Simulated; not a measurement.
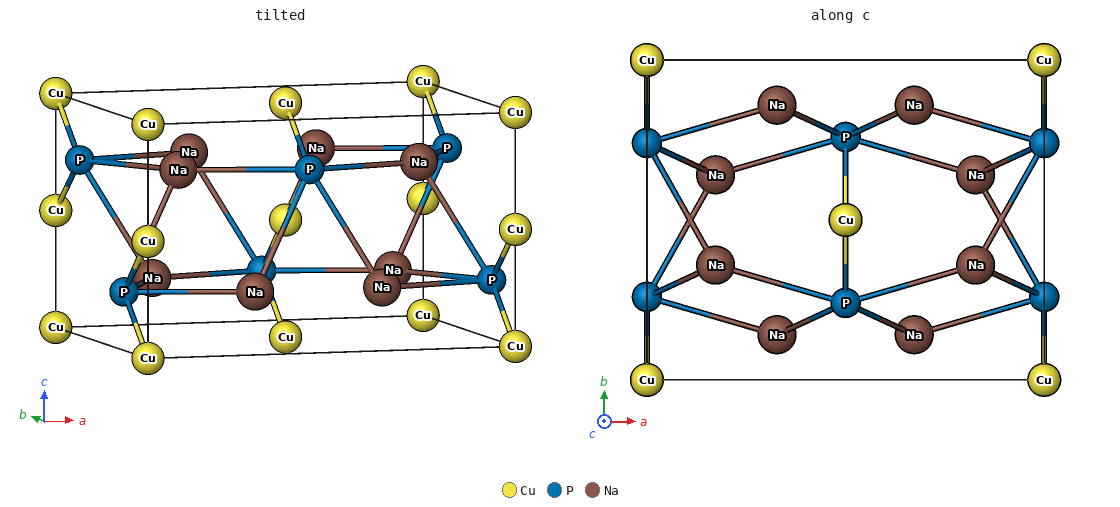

The image is a ball-and-stick drawing of a crystal, viewed slightly off an axis and along the c axis. Thin lines show the conventional unit cell, with boundary atoms drawn in all their periodic places. Cell: a = 8.618 Å, b = 6.938 Å, c = 5.268 Å, α = 90.00°, β = 90.00°, γ = 90.00°.

What is this?

- Composition: Na$_{2}$CuP.
- The symmetry is that of Cmcm (No. 63), on a base-centred orthorhombic lattice.
- With Z = 4, the cell contains 8 Na, 4 Cu, 4 P.
- The Cu atoms are each bonded to two P in a linear arrangement at about 2.2 Å. Each P atom is coordinated by eight Na and two Cu (about 2.9 to 3.1 Å to Na, 2.2 Å to Cu). Some metal-metal contacts may not be counted.
- With all bonds counted the structure is a three-dimensional framework. Leaving out the bonds to Na, what remains is CuP chains along [001].

The geometry is that of a structure as deposited in the Crystallography Open Database, scaled to 98.2 % of the listed volume, without relaxation. It was the input of a calculation with the program.

The run behind this (8 atoms in its input) took 67 s on one thread (processor not recorded). The program was a development build.
